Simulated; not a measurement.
## Geometry relaxation, with input and output: TaN

- system: TaN (P-6m2, 2 atoms in the cell)
- method: DFT r2SCAN, scalar-relativistic, plane waves, PAW, no spin polarisation

The structure derives from an entry of the Crystallography Open Database. Figures and captions count atoms from 1; the log counts them from 0 in places.

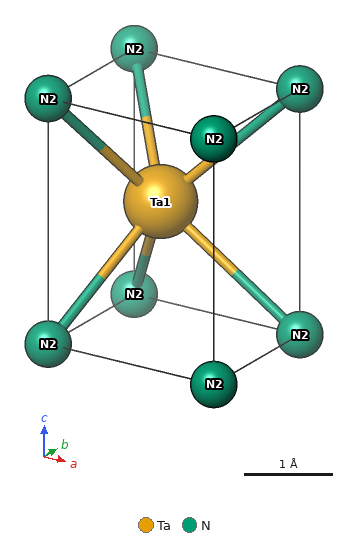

**Figure 1.** The structure as given in the input (ball-and-stick view of the cell of the calculation, seen slightly off an axis; atoms are numbered from 1 in the order of the input). Near neighbours in the crystal (not all of them lie inside the picture): Ta has 6 N at 2.23 Å and 8 Ta at 2.88 to 2.94 Å; N has 6 Ta at 2.23 Å.

The input
```yaml
crystal:
  lattice:
    - [2.938, 0.0, 0.0]
    - [-1.469, 2.5443826363, 0.0]
    - [0.0, 0.0, 2.883]
  atoms:
    - { symbol: Ta, position: [0.3333333333, 0.6666666667, 0.5] }
    - { symbol: "N", position: [0.0, 0.0, 0.0] }
basis:
  ecutwfc: 500
kpoints:
  mp_grid: { grid: [18, 18, 14] }
hamiltonian:
  xc: r2scan
scf:
  occupations: { method: gaussian, width: 0.1 }
output:
  forces: true
  stress: true
  eigenvalues: true
  write_density: true
  write_potential: true
  elf: true
  volumetric_format: npy
relax:
  adjacent_minimum: "off"
  f_tol: 0.005
  max_steps: 80
  cell: { stress_tol: 0.05 }
```

Run on 1 thread of Intel Xeon (Sapphire Rapids), 10 GiB of memory available, shared host.

Command:
```bash
dft run input.yaml --threads 1 --pin off --max-ram 2560MiB --backend cpu --events-out ev --progress --plain --runs-dir out
```

The program's output
```
Engine: dft, x86_64-unknown-linux-gnu
Pseudopotentials: kind: paw
Pseudopotential: Ta, paw, valence charge 13, recommended cutoff 500 eV (meta_gga), Ta.paw
Pseudopotential: N, paw, valence charge 5, recommended cutoff 500 eV (meta_gga), N.paw
Functional definition: r2SCAN
  parameter k0 = 0.174
  parameter k1 = 0.065
  parameter a1 = 4.9479
  exchange = r2scan_x(k0 = k0, k1 = k1, a1 = a1)
  correlation = r2scan_c
Crystal: 2 atoms, lattice volume = 21.552 Å³
Basis set: ecut = 500 eV, 551 PW (Γ), exchange–correlation on 96×96×96 points (64 copies of the dense FFT grid, shifted against one another)
Bands: 13, of which v1, the nominal top of the filled ones, is band 9 counted from 1 (8 counted from 0)
Symmetry: 12 space group operations
Space group: P-6m2 (ITA 187), of the structure as read, at distance tolerance 2.8e-5 Å
k-points: 296 of 4536 (time reversal used)
Non-local potential: Ta, projectors of the file, l = 0: 3, l = 1: 2, l = 2: 2, l = 3: 1
Non-local potential: N, projectors of the file, l = 0: 2, l = 1: 2, l = 2: 1
PAW form: soft (Blöchl's): semilocal exchange-correlation on the pseudo side does not see the compensation charge
PAW frozen core: Ta, regenerated for the run's functional (the file was generated under x = pbe(κ = 0.804, μ = 0.2195149727645171), c = pbe(β = 0.06672455060314922))
PAW frozen core: N, regenerated for the run's functional (the file was generated under x = pbe(κ = 0.804, μ = 0.2195149727645171), c = pbe(β = 0.06672455060314922))
PAW one-centre angular grid: Ta, 590 points (default); XC on 160 Gauss nodes
PAW one-centre angular grid: N, 302 points (default); XC on 160 Gauss nodes
Initial density: superposition of atomic densities (neutral atoms: chi_scale 0, normalization atom), corrected by the library's trained network
Initial wavefunctions: pseudopotential atomic-orbital guess
Functional: x = r2scan, c = r2scan; τ floored in thin density (d = 2e-4 eV/Å³)
SCF iter   1: F=—  HF=-10331.701674 eV  |F-HF|=—  |Δ(HF+E_count)|=         —  Δρ=1.11e-2  dr2=9.20e-3  dr2_τ=1.21e-1  ethr=1.77e-3  ⟨swp⟩=6.0  Hψ=20889  notcnv=0
preconditioner: auto → none  [metal: Δε(μ)=0.063 eV  Ē_g=11.683 eV  σ=0.100 eV  W_gap=0.34  n_scr=8 (ndim 8)  ℏωp=25.3 eV  f_vac=0.000  D(μ)=0.05/eV (n_scr^D=0)  sad-step TF]
SCF iter   2: F=—  HF=-10331.800558 eV  |F-HF|=—  |Δ(HF+E_count)|=   9.89e-2  Δρ=8.57e-3  dr2=8.56e-3  dr2_τ=6.13e-4  ethr=5.11e-5  ⟨swp⟩=2.0  Hψ=9188  notcnv=0
SCF iter   3: F=—  HF=-10331.804496 eV  |F-HF|=—  |Δ(HF+E_count)|=   3.94e-3  Δρ=4.60e-3  dr2=3.44e-3  dr2_τ=5.05e-4  ethr=4.76e-5  ⟨swp⟩=2.0  Hψ=5584  notcnv=0
SCF iter   4: F=—  HF=-10331.804346 eV  |F-HF|=—  |Δ(HF+E_count)|=   1.50e-4  Δρ=2.69e-3  dr2=1.59e-3  dr2_τ=1.01e-4  ethr=1.91e-5  ⟨swp⟩=1.8  Hψ=4756  notcnv=0
SCF iter   5: F=—  HF=-10331.804116 eV  |F-HF|=—  |Δ(HF+E_count)|=   2.30e-4  Δρ=4.68e-4  dr2=4.52e-5  dr2_τ=3.18e-6  ethr=8.82e-6  ⟨swp⟩=2.1  Hψ=4721  notcnv=0
SCF iter   6: F=—  HF=-10331.804114 eV  |F-HF|=—  |Δ(HF+E_count)|=   2.27e-6  Δρ=3.18e-5  dr2=2.01e-7  dr2_τ=3.78e-8  ethr=2.51e-7  ⟨swp⟩=2.0  Hψ=5243  notcnv=0
SCF iter   7: F=-10331.804114 eV  HF=-10331.804114 eV  |F-HF|=1.17e-9  |Δ(HF+E_count)|=   3.72e-8  Δρ=1.25e-5  dr2=2.49e-8  dr2_τ=1.52e-9  ethr=5.56e-10  ⟨swp⟩=10.1  Hψ=27558  notcnv=0
SCF 1 converged in 7 iterations: F = -10331.804114 eV  dr2 = 2.49e-8
  greatest PAW one-centre occupation: 0.998 electrons in one spin orbital (limit 2), on the Ta atom at site 0 (counted from 0), in its partial waves of l = 0
relax step   1: F+E_penalty+E_count = -10331.80411384 eV  Δ(F+E_penalty+E_count) = +0.000e0 eV  max|allowed force component| = 7.401e-17 eV/Å  Δτ_max = 0.0000 Å  P = -0.241 GPa  Ω = 21.552 Å³  (7 SCF iters, dr2 threshold 1.00e-7 eV, accepted)
Crystal: 2 atoms, lattice volume = 21.509 Å³
Initial density: handed on by an earlier stage of this run
Initial wavefunctions: those handed on with the density
iter 1 solved again at ethr=3.57e-7 eV; its pass at ethr=3.10e-3 eV (dr2=6.42e-5 eV) is discarded
SCF iter   1: F=—  HF=-10331.803690 eV  |F-HF|=—  |Δ(HF+E_count)|=         —  Δρ=6.95e-4  dr2=9.52e-5  dr2_τ=2.48e-4  ethr=3.57e-7  ⟨swp⟩=2.5  Hψ=24689  notcnv=0
preconditioner: auto → none  [metal: Δε(μ)=0.058 eV  Ē_g=11.681 eV  σ=0.100 eV  W_gap=0.32  n_scr=8 (ndim 8)  ℏωp=25.3 eV  f_vac=0.000  D(μ)=0.05/eV (n_scr^D=0)]
SCF iter   2: F=—  HF=-10331.803851 eV  |F-HF|=—  |Δ(HF+E_count)|=   1.62e-4  Δρ=2.22e-4  dr2=5.32e-6  dr2_τ=1.08e-6  ethr=3.57e-7  ⟨swp⟩=2.0  Hψ=6215  notcnv=0
SCF iter   3: F=—  HF=-10331.803854 eV  |F-HF|=—  |Δ(HF+E_count)|=   2.88e-6  Δρ=8.88e-5  dr2=9.93e-7  dr2_τ=1.49e-7  ethr=2.95e-8  ⟨swp⟩=2.0  Hψ=5102  notcnv=0
SCF iter   4: F=—  HF=-10331.803855 eV  |F-HF|=—  |Δ(HF+E_count)|=   3.39e-7  Δρ=4.76e-5  dr2=3.73e-7  dr2_τ=6.54e-8  ethr=1.11e-9  ⟨swp⟩=10.2  Hψ=28509  notcnv=0
SCF iter   5: F=-10331.803855 eV  HF=-10331.803855 eV  |F-HF|=6.83e-9  |Δ(HF+E_count)|=   4.70e-8  Δρ=7.64e-6  dr2=4.89e-9  dr2_τ=5.06e-10  ethr=1.11e-9  ⟨swp⟩=9.9  Hψ=25427  notcnv=0
SCF 2 converged in 5 iterations: F = -10331.803855 eV  dr2 = 4.89e-9
relax step   2: F+E_penalty+E_count = -10331.80385463 eV  Δ(F+E_penalty+E_count) = +2.592e-4 eV  max|allowed force component| = 7.401e-17 eV/Å  Δτ_max = 0.0000 Å  P = +0.352 GPa  Ω = 21.509 Å³  energy of the carried Pulay correction = +1.806e-5 eV  (5 SCF iters, dr2 threshold 2.00e-7 eV, rejected (line search))
Crystal: 2 atoms, lattice volume = 21.537 Å³
iter 1 solved again at ethr=1.87e-7 eV; its pass at ethr=3.10e-3 eV (dr2=3.36e-5 eV) is discarded
SCF iter   1: F=—  HF=-10331.804095 eV  |F-HF|=—  |Δ(HF+E_count)|=         —  Δρ=5.04e-4  dr2=5.07e-5  dr2_τ=1.25e-4  ethr=1.87e-7  ⟨swp⟩=2.5  Hψ=24104  notcnv=0
preconditioner: auto → none  [metal: Δε(μ)=0.049 eV  Ē_g=11.672 eV  σ=0.100 eV  W_gap=0.27  n_scr=8 (ndim 8)  ℏωp=25.3 eV  f_vac=0.000  D(μ)=0.05/eV (n_scr^D=0)]
SCF iter   2: F=—  HF=-10331.804171 eV  |F-HF|=—  |Δ(HF+E_count)|=   7.62e-5  Δρ=1.54e-4  dr2=2.49e-6  dr2_τ=5.77e-7  ethr=1.87e-7  ⟨swp⟩=2.0  Hψ=6218  notcnv=0
SCF iter   3: F=—  HF=-10331.804172 eV  |F-HF|=—  |Δ(HF+E_count)|=   9.49e-7  Δρ=5.73e-5  dr2=3.30e-7  dr2_τ=4.17e-8  ethr=1.38e-8  ⟨swp⟩=2.3  Hψ=5209  notcnv=0
SCF iter   4: F=—  HF=-10331.804173 eV  |F-HF|=—  |Δ(HF+E_count)|=   2.19e-7  Δρ=3.21e-5  dr2=2.16e-7  dr2_τ=3.46e-8  ethr=1.84e-9  ⟨swp⟩=2.0  Hψ=5411  notcnv=0
SCF iter   5: F=—  HF=-10331.804173 eV  |F-HF|=—  |Δ(HF+E_count)|=   2.03e-8  Δρ=5.26e-6  dr2=2.62e-9  dr2_τ=2.55e-10  ethr=1.20e-9  ⟨swp⟩=2.0  Hψ=5205  notcnv=0
SCF iter   6: F=—  HF=-10331.804173 eV  |F-HF|=—  |Δ(HF+E_count)|=   2.81e-9  Δρ=7.19e-7  dr2=9.08e-11  dr2_τ=3.21e-11  ethr=1.45e-11  ⟨swp⟩=2.2  Hψ=6397  notcnv=0
SCF iter   7: F=-10331.804173 eV  HF=-10331.804173 eV  |F-HF|=1.46e-11  |Δ(HF+E_count)|=  1.46e-11  Δρ=2.78e-7  dr2=1.40e-11  dr2_τ=5.45e-13  ethr=1.00e-12  ⟨swp⟩=6.0  Hψ=16788  notcnv=0
SCF 3 converged in 7 iterations: F = -10331.804173 eV  dr2 = 1.40e-11
relax step   3: F+E_penalty+E_count = -10331.80417256 eV  Δ(F+E_penalty+E_count) = -5.873e-5 eV  max|allowed force component| = 1.295e-16 eV/Å  Δτ_max = 0.0000 Å  P = -0.022 GPa  Ω = 21.537 Å³  energy of the carried Pulay correction = +6.626e-6 eV  (7 SCF iters, accepted)
Initial wavefunctions: pseudopotential atomic-orbital guess (no wavefunctions were taken with the density)
iter 1 solved again at ethr=1.07e-7 eV; its pass at ethr=3.10e-3 eV (dr2=1.93e-5 eV) is discarded
SCF iter   1: F=—  HF=-10331.804164 eV  |F-HF|=—  |Δ(HF+E_count)|=         —  Δρ=3.17e-6  dr2=3.66e-10  dr2_τ=1.78e-9  ethr=1.07e-7  ⟨swp⟩=3.7  Hψ=31298  notcnv=0
eigensolver tolerance schedule: the retry pair's looser diagonalisation over-reported the residual by 52705.69 of it (diagonalisation noise at an unbounded share of the residual, at the tolerance the schedule requests for it); recorded, not acted on — ethr = c·dr2/N_el stays at c = 1.0e-1
preconditioner: auto → none  [metal: Δε(μ)=0.052 eV  Ē_g=11.673 eV  σ=0.100 eV  W_gap=0.28  n_scr=8 (ndim 8)  ℏωp=25.3 eV  f_vac=0.000  D(μ)=0.05/eV (n_scr^D=0)]
SCF iter   2: F=—  HF=-10331.804165 eV  |F-HF|=—  |Δ(HF+E_count)|=   6.61e-7  Δρ=2.00e-6  dr2=3.78e-10  dr2_τ=1.53e-10  ethr=2.03e-12  ⟨swp⟩=3.8  Hψ=9375  notcnv=0
SCF iter   3: F=—  HF=-10331.804165 eV  |F-HF|=—  |Δ(HF+E_count)|=  9.09e-12  Δρ=1.18e-6  dr2=4.49e-11  dr2_τ=4.28e-11  ethr=2.03e-12  ⟨swp⟩=2.1  Hψ=5139  notcnv=0
SCF iter   4: F=-10331.804165 eV  HF=-10331.804165 eV  |F-HF|=1.09e-11  |Δ(HF+E_count)|=  6.91e-11  Δρ=3.10e-7  dr2=2.44e-12  dr2_τ=2.93e-12  ethr=1.00e-12  ⟨swp⟩=7.0  Hψ=19775  notcnv=0
SCF 4 converged in 4 iterations: F = -10331.804165 eV  dr2 = 2.44e-12
relax step   4: F+E_penalty+E_count = -10331.80416487 eV  Δ(F+E_penalty+E_count) = +7.690e-6 eV  max|allowed force component| = 1.295e-16 eV/Å  Δτ_max = 0.0000 Å  P = -0.022 GPa  Ω = 21.537 Å³  stress off target by 3.02e-2 GPa  SCF on the basis re-selected at this cell (its energy is not comparable with the rows above)  (4 SCF iters)
```

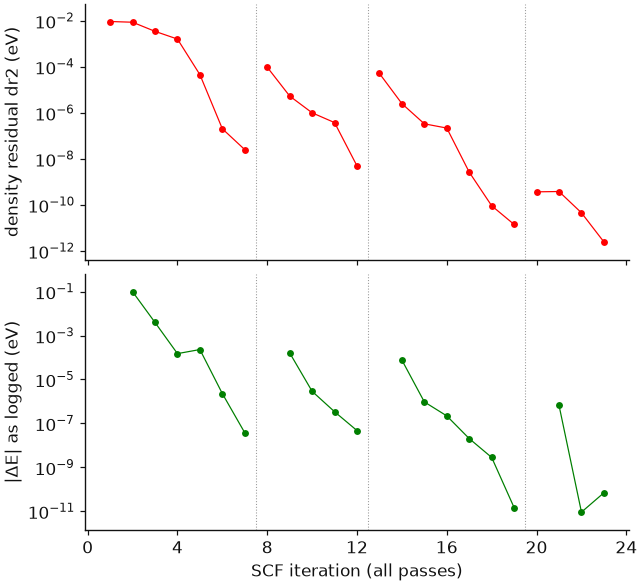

**Figure 2.** Convergence of the self-consistent field: density residual dr2 and size of the energy change against the SCF iteration. The dotted lines part the SCF passes of the relaxation: geometry steps, rejected trials and re-solves on a re-selected basis. The passes take 7, 5, 7 and 4 iterations.

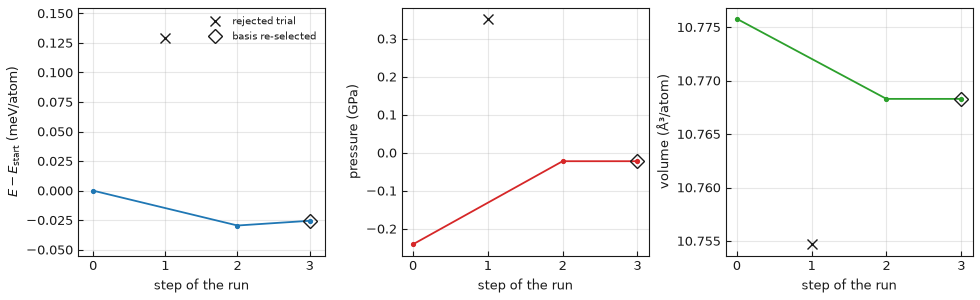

**Figure 3.** Progress of the relaxation, step by step (the first geometry is step 0 here and step 1 in the log). No atom moves by more than 0.005 Å relative to the cell. Over 2 geometry steps the energy falls by next to nothing (0.0 meV per atom). All forces vanish by symmetry, so only the cell relaxes. The pressure goes from −0.24 to −0.02 GPa. The line search rejected the trial step at point 1 (counted from 0) and went back. A last SCF at the same geometry on a re-selected plane-wave basis shifts the energy by +0.0 meV per atom.

```
basis re-selected at this cell: Δ(F+E_penalty+E_count) = +7.690e-6 eV, ΔP = -0.000 GPa vs the last step (what re-selecting the basis moved, of the pressure what is left beyond the Pulay correction that the steps carried, after the strain that the cell walked since its last selection, with what the two solves' SCF thresholds leave and, on support functions, any second-order correction that the steps lacked; it is no measure of the basis error at this ecutwfc). This SCF's stress stands 3.02e-2 GPa from its target on what of the cell is left free (relax.cell.stress_tol is 5.00e-2 GPa) and its largest allowed force component is 1.30e-16 eV/Å (relax.f_tol is 5.00e-3 eV/Å): within both
SCF converged after 4 iterations
Free energy (F): -10331.804165 eV
Harris-Foulkes:  -10331.804165 eV  (|F-HF|=1.09e-11)
Internal energy: -10331.803917 eV  (E = F + TS)
E sigma→0 (E₀):  -10331.804041 eV
Entropy (-TS):   -0.000248 eV (-0.124 meV/atom)
Fermi energy:    20.229025 eV
--- Per-component energies (eV) ---
  E_band       = -68.009465
  E_kinetic    = 501.383446
  E_local      = -603.220489  (includes V_loc(G=0)·N_el)
  E_nonlocal   = 59.440701
  E_hartree    = 203.860618
  E_xc         = -265.847095
  E_vxc        = -308.554153  (∫ρ·V_xc dr)
  E_paw        = -8552.171636  (= ΣΔE_a)
  E_vpaw       = -140.606221  (= ΣTr[D̂ρ^β])
  E_aug_tail   = 0.000082  (compensation charges beyond the density's cutoff)
  E_vtau       = 15.825949  (kinetic-family band-sum trace: ∫τ·v_τ [+ j·A + Jᵃ·Aᵃ] dr)
  E_ewald      = -1674.463699
  E_core_change = -0.785845  (= ΣΔE_core)
  E_smearing   = -0.000248  (= −TS)
  E_closure    = -0.000000  (closes the sum)
  Σ components = -10331.804165   (vs F -10331.804165, Δ=0.00e0)
--- Forces (eV/Å), atoms counted from 1 ---
  atom   1  Ta    -0.00000000     0.00000000     0.00000000
  atom   2  N      0.00000000     0.00000000     0.00000000
  max |Σ_I F_I| component: 3.33e-16 eV/Å
--- Stress (GPa, compression-positive) ---
       -0.018223       0.000000       0.000000
        0.000000      -0.018223       0.000000
        0.000000       0.000000      -0.030180
  P = ⅓ Tr σ = -0.0222 GPa (-0.222 kbar)
--- Band table (eV; the first three rows and the last of 296) ---
  k-point 0: bands = ["-50.1828", "-15.8528", "-15.5895", "-15.5895", "1.4390", "15.4034", "15.4034", "15.8322", "17.0568", "22.6984", "23.9563", "23.9563", "24.4749"]
  k-point 1: bands = ["-50.1802", "-15.9034", "-15.5855", "-15.5855", "1.5451", "15.3693", "15.4466", "15.4466", "17.4524", "22.8937", "23.2465", "23.2465", "24.9956"]
  k-point 2: bands = ["-50.1728", "-16.0429", "-15.5743", "-15.5743", "1.8486", "14.4626", "15.5692", "15.5692", "18.2339", "22.3139", "22.3139", "23.4130", "25.3576"]
  k-point 295: bands = ["-50.0392", "-16.4864", "-16.2211", "-16.1658", "3.4257", "11.7392", "13.3675", "16.0556", "19.6864", "24.9619", "25.3447", "27.2002", "28.2436"]
--- Relaxed structure (3 steps of the walk, 2 accepted, 1 SCFs on fresh bases) ---
  F+E_penalty+E_count = -10331.80416487 eV   max|allowed force component| = 1.295e-16 eV/Å   (the final SCF, on the basis selected at the relaxed cell)
  cell:  # Å, volume = 21.5366 Å³
    - [2.936154424631039, 0.0, 0.0]
    - [-1.4680772123155195, 2.5427843211645618, 0.0]
    - [0.0, 0.0, 2.8846187296141697]
  atoms:
    - { symbol: Ta, position: [0.33333333333333326, 0.6666666666666665, 0.49999999999999994] }
    - { symbol: N, position: [0.0, -2.775557561562891e-17, 0.0] }
```

Trajectory as extended XYZ (Å, eV, eV/Å), 4 frames, from step=1 to step=4
```
2
Lattice="2.9380 0.0000 0.0000 -1.4690 2.5444 0.0000 0.0000 0.0000 2.8830" Properties=species:S:1:pos:R:3:forces:R:3 step=1 energy=-10331.80411 pressure_GPa=-0.24
Ta    0.0000    1.6963    1.4415    0.0000   0.0000   0.0000
N     0.0000    0.0000    0.0000    0.0000   0.0000   0.0000
2
Lattice="2.9318 0.0000 0.0000 -1.4659 2.5390 0.0000 0.0000 0.0000 2.8895" Properties=species:S:1:pos:R:3:forces:R:3 step=2 energy=-10331.80386 pressure_GPa=0.35 accepted=F
Ta    0.0000    1.6927    1.4448    0.0000   0.0000   0.0000
N     0.0000    0.0000    0.0000    0.0000   0.0000   0.0000
2
Lattice="2.9362 0.0000 0.0000 -1.4681 2.5428 0.0000 0.0000 0.0000 2.8846" Properties=species:S:1:pos:R:3:forces:R:3 step=3 energy=-10331.80417 pressure_GPa=-0.02
Ta    0.0000    1.6952    1.4423    0.0000   0.0000   0.0000
N     0.0000    0.0000    0.0000    0.0000   0.0000   0.0000
2
Lattice="2.9362 0.0000 0.0000 -1.4681 2.5428 0.0000 0.0000 0.0000 2.8846" Properties=species:S:1:pos:R:3:forces:R:3 step=4 energy=-10331.80416 pressure_GPa=-0.02
Ta    0.0000    1.6952    1.4423    0.0000   0.0000   0.0000
N     0.0000    0.0000    0.0000    0.0000   0.0000   0.0000
```

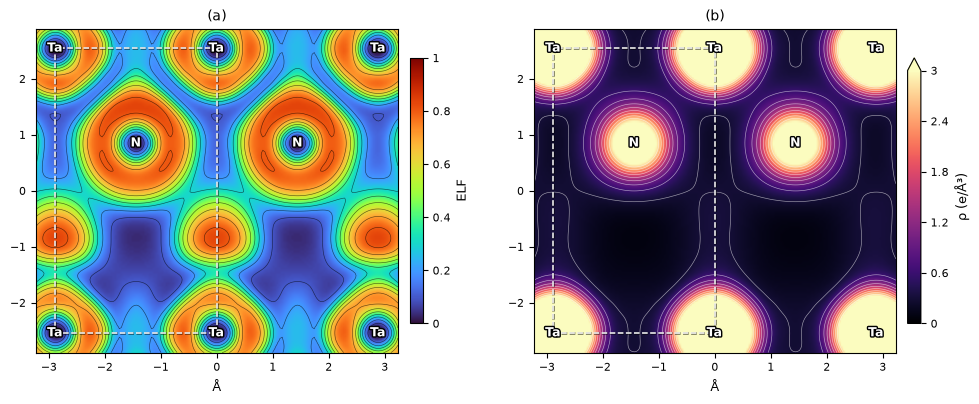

**Figure 4.** (a) ELF; (b) valence pseudo-density on the (110) plane of the conventional cell. The plane passes through Ta and N nuclei. Ta–N (2.23 Å): ρ is about 0.54 e/Å³ halfway; the ELF is about 0.20 at the midpoint; no shared pair; the contact is polar. Ta–Ta (2.88 Å): ρ at the midpoint is about 0.28 e/Å³; the ELF is about 0.25 at the midpoint (no shared electron pair). Away from the nuclei the density in this plane falls to 0.08 e/Å³ at its lowest. The strong features right at Ta lie inside the PAW spheres (semicore, d or f shells) and say nothing about bonding. The fields are those of the smooth PAW valence density.

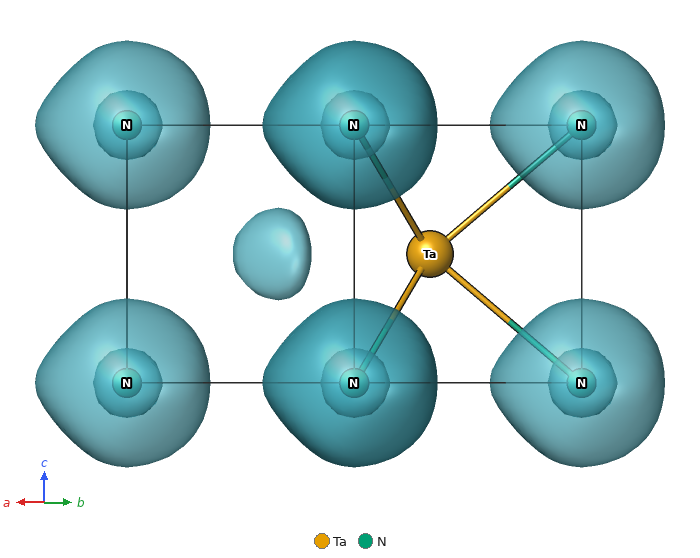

**Figure 5.** Isosurface of the electron localisation function at 0.6 (cyan), seen along [110]. Only the valence region is drawn (cores and ρ < 0.01 e/Å³ removed). Sticks mark near contacts. The outline is the cell set on symmetry axes. Profiles from the grid: Ta–N (2.23 Å): the ELF is about 0.20 at the midpoint (a polar contact without a shared pair, in a metal). Ta–Ta (2.88 Å): the ELF is about 0.25 at the midpoint (no shared electron pair).

Summary

| quantity | value |
| --- | --- |
| outcome | converged |
| space group (tolerance 0.01 Å) | P-6m2 (187) |
| electrons treated | 18 |
| free energy | −10331.8042 eV |
| Fermi energy | 20.229 eV |
| gap on the k-point mesh | none (metallic) |
| pressure | −0.02 GPa |
| final volume | 21.54 Å³ |
| largest force (length of the vector) at the end | under 0.001 eV/Å |
| final cell | a = 2.936 Å, b = 2.936 Å, c = 2.885 Å, α = 90.00°, β = 90.00°, γ = 120.00° |
| wall time | 48 s |
| peak memory | 0.56 GiB |

Spin–orbit coupling is left out, which matters for Ta.
